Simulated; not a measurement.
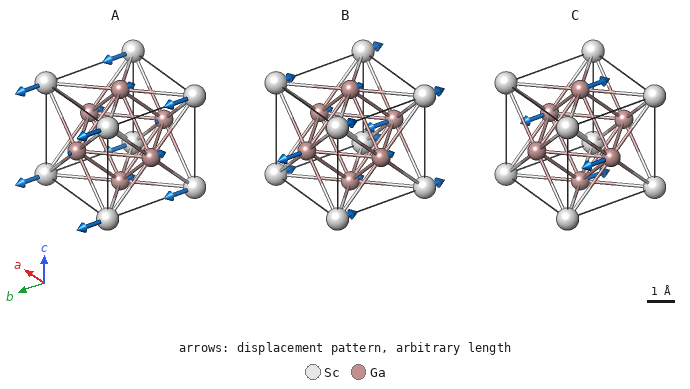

Modes of crystalline ScGa3 relaxed at 3 GPa, space group Pm-3m (No. 221), at the zone centre (one member of each degenerate set). The blue arrows are the displacements of the atoms (eigenvector over the root of the mass), of arbitrary overall length and sign. The picture is a ball-and-stick view of the cell of the calculation, seen from a free direction.

Theory: DFT LDA, scalar-relativistic, plane waves, PAW.

The frequencies depend somewhat on the k-mesh and the smearing.

> Which are infrared-active and which Raman-active?

A is T₁u, infrared-active by symmetry (278 cm⁻¹). B is T₁u, infrared-active by symmetry (145 cm⁻¹). C is T₂u, silent by symmetry (neither infrared- nor Raman-active) (145 cm⁻¹). The crystal has a centre of inversion, so no mode is both. In a metal the free carriers screen the infrared response.

Timing: the LDA phonon run behind this took 2.5 min (wall time) on one thread of Arm Neoverse V2, with a peak memory of 1.7 GiB. The host was shared, and the program was a development build.
